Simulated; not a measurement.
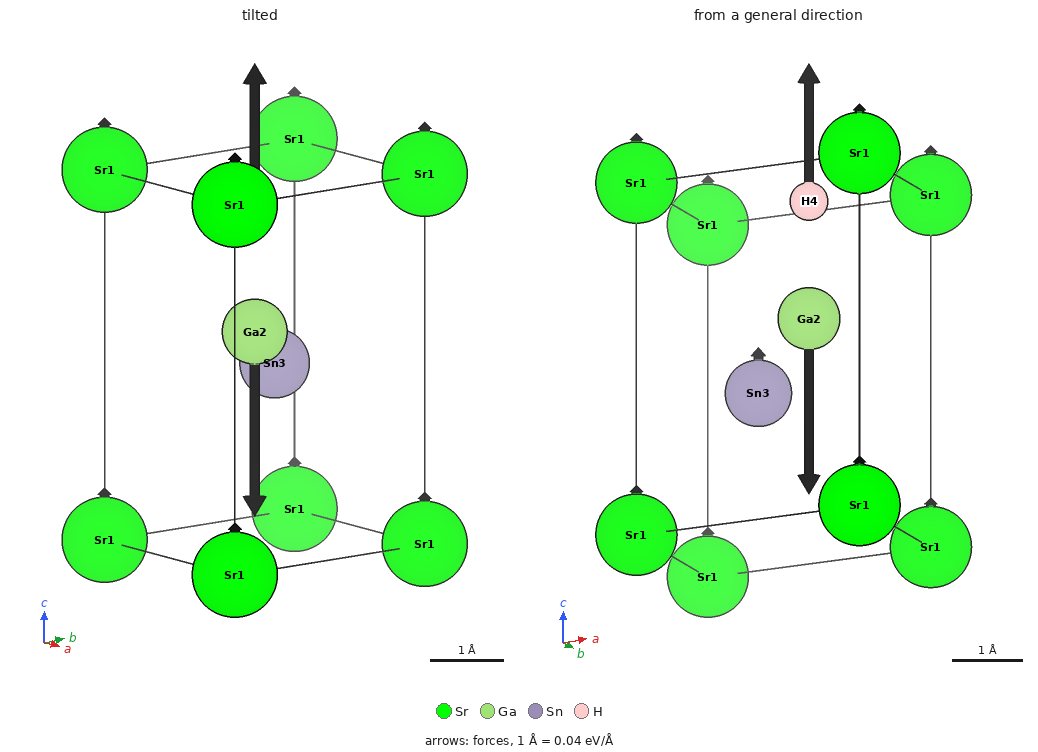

Shown here is a spheres-only view of the crystal, taken slightly off an axis and from a general direction. The simulation cell is drawn as a box. The arrows are the computed forces on the atoms.

System: SrGaSnH. All computed values are from DFT, HSE06, plane waves, PAW. Settings: plane-wave cutoff 420 eV, a 6×6×4 k-point mesh, no spin polarisation.

### Is the structure at a minimum of the energy?

No. The atoms still feel forces of up to about 0.086 eV/Å, above a usual threshold of 0.01 to 0.03 eV/Å.

### Name the atom under the greatest force.

Ga2, about 0.086 eV/Å.

Origin of the cell: a structure listed in the Materials Project. Earlier steps of the study may have refined or changed the cell and positions. An electronic-structure calculation with the program was run on it.

Timing: the HSE06 single point behind this (4 atoms in its input) took 2.9 min of wall time on 2 threads of Arm Neoverse V1, with a peak memory of 1.7 GiB. The host was shared, and the program was a development build.
